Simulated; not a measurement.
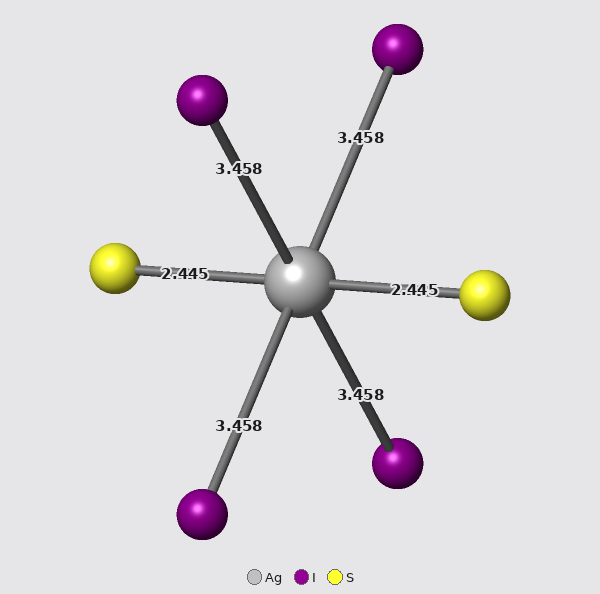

The surroundings of site Ag1 (at 0.500, 0.500, 0.000) in Ag₃SI (Pm-3m, No. 221), with bond lengths in Å.

Origin of the cell: a calculation's input that goes back to an entry of the Crystallography Open Database (an earlier step may have relaxed or displaced it).

```xyz
5
Lattice="4.8900 0.0000 0.0000 0.0000 4.8900 0.0000 0.0000 0.0000 4.8900" Properties=species:S:1:pos:R:3 pbc="T T T"
Ag    2.4450    2.4450    0.0000
Ag    0.0000    2.4450    2.4450
Ag    2.4450    0.0000    2.4450
S     2.4450    2.4450    2.4450
I     0.0000    0.0000    0.0000
```

Bond valence s = exp((R0 − d)/b), R0 fitted to published crystal structures with b = 0.37 Å; R0 in Å: Ag+–I 2.343; Ag+–S 2.110.

### Calculate the bond-valence sum of Ag1 from the bonds drawn.

2 × 0.404 + 4 × 0.049 = 1.01 v.u., against a formal valence of 1: a close match.

### And over the whole structure?

```tsv
site	x, y, z	formal valence	bond-valence sum	difference
Ag1	0.500, 0.500, 0.000	+1	1.01	0.01
S1	0.500, 0.500, 0.500	−2	2.43	0.43
I1	0.000, 0.000, 0.000	−1	0.59	-0.41
```

These sums include all anions within 5 Å. The global instability index (root mean square of the differences over all atoms) is 0.26 v.u.: above 0.2, which by the usual rule of thumb marks a strained structure, or a parameter that doesn't suit the bond. The cell was not relaxed for this table, and a volume that is off by a few per cent shifts all sums together.

Time and hardware: the PBEsol single point behind this (5 atoms in its input) took 13 s of wall time on one thread (processor not recorded). The program was a development build.
